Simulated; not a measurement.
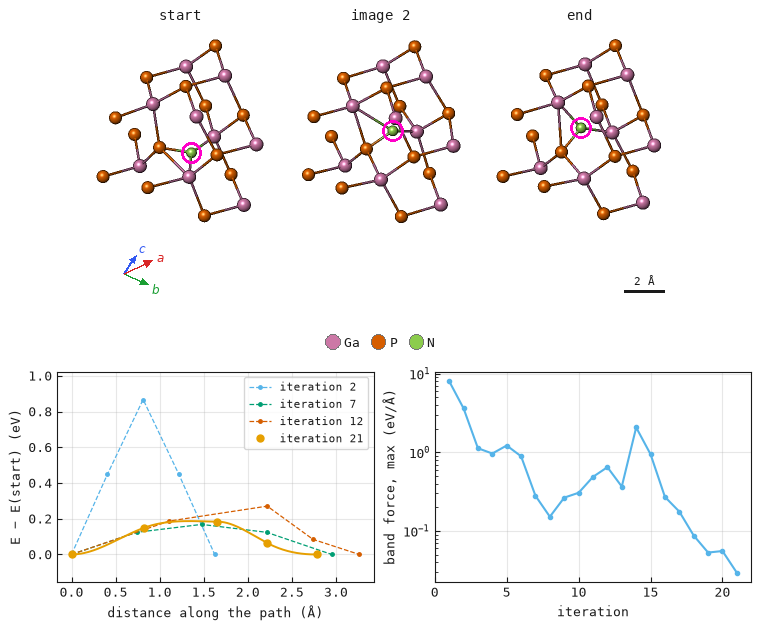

NEB run on a defect cell of composition Ga₈P₈N (17 atoms in the cell). Images are numbered from 0 (start) to 4 (end). The plot follows the band through its iterations. A ball-and-stick model of the atoms within 4.9 Å of the middle of the path, seen from a free direction. The moving atom is ringed, with any periodic copies. Bonds to atoms that aren't drawn are left out.

The calculation used DFT PBE, scalar-relativistic, plane waves, PAW. Set-up: plane-wave cutoff 420 eV; k-point mesh 2 × 2 × 2; Gaussian smearing 0.02 eV; 3 movable images; climbing image.

Q: How did the profile develop, and is the result final?

A: The run is converged, with reservations. The band converged in 21 iterations. The largest component of the band force went from 8 to 0.029 eV/Å. The climbing image converged on the top of the path. Its curvatures weren't checked. The first iteration put the highest image at 1.647 eV. The barrier is about 0.184 eV in both directions, with image 2 at the top; the ends have the same energy.

Limits of the set-up: the cell has an odd number of electrons but was run without spin polarisation; the k-point mesh may be coarse for a cell with partly filled bands; the periodic images lie only 7.8 Å apart, so the values are limited by the cell's size.

The run took 3.6 min on 4 threads of AMD EPYC 9R14 (Zen 4), on a shared host, peak memory 1.7 GiB.
